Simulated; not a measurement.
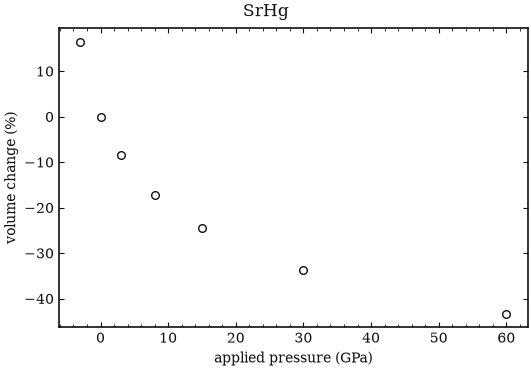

The figure shows the volume change against applied pressure for SrHg, space group Pm-3m (No. 221).

Structure:
```xyz
2
Lattice="4.0161 0.0000 0.0000 0.0000 4.0161 0.0000 0.0000 0.0000 4.0161" Properties=species:S:1:pos:R:3 pbc="T T T"
Sr    2.0080    2.0080    2.0080
Hg    0.0000    0.0000    0.0000
```

Computed with an electronic-structure code: volume, enthalpy and cell of a crystal along a series of hydrostatic pressures at zero temperature, keeping its symmetry; changes are against the given cell; the k mesh follows the cell and the gap; plane waves with PAW datasets, Γ-centred k mesh; energies extrapolated to zero smearing. Level: PBE, no spin polarisation.

| setting | value |
| --- | --- |
| wave cutoff | 420 eV |
| occupations | Gaussian |
| k mesh at zero pressure | 10×10×10 |
| smearing width at zero pressure | 0.1 eV |

From this curve and the settings, what does the calculation give for the change of a and enthalpy change at the same points?

The change of a falls from 5.19 % at applied pressure −3 GPa to −17.24 % at 60 GPa. The enthalpy change rises from −0.65 eV/atom at applied pressure −3 GPa to 8.41 eV/atom at 60 GPa.

```csv
applied pressure (GPa),change of a (%),enthalpy change (eV/atom)
-3,5.19,-0.65
0,0.00,0.00
3,-2.89,0.58
8,-6.10,1.46
15,-8.96,2.58
30,-12.81,4.71
60,-17.24,8.41
```

Limits of the calculation: far from the equilibrium volume.

Cost: 7 timed runs behind this (inputs of 2 atoms) took 18 to 24 s of wall time each (median 22 s), on one thread (processor not recorded). For example: PBE cell relaxation, 19 s. The program was a development build.
